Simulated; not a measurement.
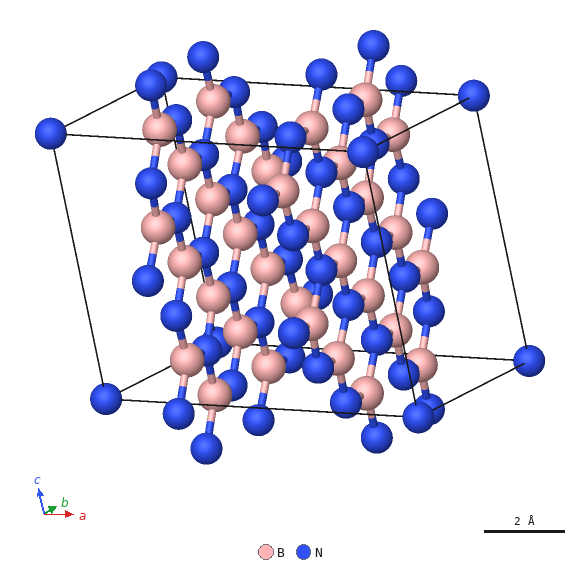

Starting structure of a defect cell of composition B24N25 (cell charge −1). The picture is a ball-and-stick view of the cell of the calculation, seen slightly off an axis.

Case: N interstitial, charge -1, atoms relaxed at the host's cell.

All numbers below come from DFT PBE, scalar-relativistic, plane waves, PAW.

Settings: plane-wave cutoff 420 eV; k-point mesh 2 × 2 × 2; occupations gaussian; smearing width 0.01 eV; no spin polarisation; atoms relaxed in a fixed cell; force threshold 0.025 eV/Å; at most 45 steps.

```xyz
49
Lattice="0.0000 0.0000 8.3432 7.5365 -4.3512 0.0000 0.0000 8.7025 0.0000" Properties=species:S:1:pos:R:3 pbc="T T T"
B     0.0000    1.4512    2.4120
B     3.7680   -0.7250    2.3490
B     2.5133    1.4511    2.3734
B     1.2561    3.6257    2.3490
B     0.0000    5.8003    2.3734
B     6.2805   -0.7256    2.3490
B     5.0247    1.4506    2.3490
B     3.7686    3.6262    2.3490
B     2.5119    5.8018    2.3490
B     1.2567    7.9769    2.4120
B     6.2798    3.6256    2.4120
B     5.0232   -2.9001    2.3734
B     1.2567    0.7256    5.9311
B     5.0247   -1.4506    5.9941
B     3.7680    0.7250    5.9941
B     2.5119    2.9006    5.9941
B     1.2561    5.0768    5.9941
B     0.0000    2.9022    5.9697
B     6.2805    0.7256    5.9941
B     5.0232    2.9001    5.9697
B     3.7686    5.0762    5.9941
B     2.5133   -1.4511    5.9697
B     0.0000    7.2513    5.9311
B     6.2798    5.0768    5.9311
N     0.0000    1.4528    5.9107
N     3.7686   -0.7255    5.9969
N     2.5119    1.4502    5.9780
N     1.2560    3.6264    5.9969
N     0.0000    5.8020    5.9780
N     6.2805   -0.7248    5.9969
N     5.0240    1.4503    5.9969
N     3.7680    3.6258    5.9969
N     2.5125    5.8015    5.9969
N     1.2582   -0.7264    5.9107
N     6.2784    3.6248    5.9107
N     5.0247   -2.9010    5.9780
N     1.2582    0.7264    2.4324
N     5.0240   -1.4503    2.3463
N     3.7686    0.7255    2.3463
N     2.5125    2.9009    2.3463
N     1.2560    5.0761    2.3463
N     0.0000    2.9004    2.3652
N     6.2805    0.7248    2.3463
N     5.0247    2.9010    2.3652
N     3.7680    5.0767    2.3463
N     2.5119   -1.4502    2.3652
N     0.0000    7.2496    2.4324
N     6.2784   -3.6248    2.4324
N     0.0000    0.0000    0.0000
```

Where does the relaxation end?

Answer. The largest moves, 0.18 Å, are those of B1, B10, B11, B13, B23 and B24. B11 goes along −a. Largest moves by element: B 0.18 Å, N 0.15 Å. The cell doesn't change. Some distances before and after: B12–N48 1.451 → 1.437 Å, B10–N46 1.450 → 1.460 Å. After 3 accepted moves (4 points after the start) the energy has fallen by 0.222 eV per cell of the calculation. The largest force component goes from 0.72 to 0.017 eV/Å. 1 step only repeated the SCF at the same geometry. The run took 52 s on 4 threads of Arm Neoverse V1, on a shared host, peak memory 1.8 GiB.

The end point in the same view:

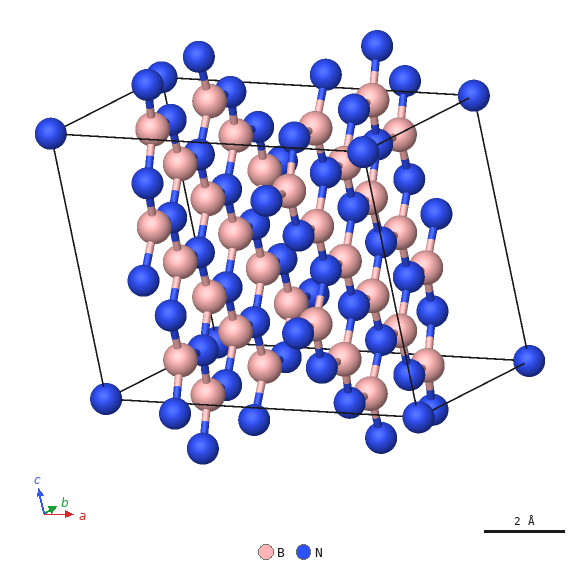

Limits of the set-up: the k-point mesh may be coarse for a cell with partly filled bands; the periodic images lie only 8.3 Å apart, so the values are limited by the cell's size; the cell is charged, on a uniform background, and energies carry no finite-size correction.
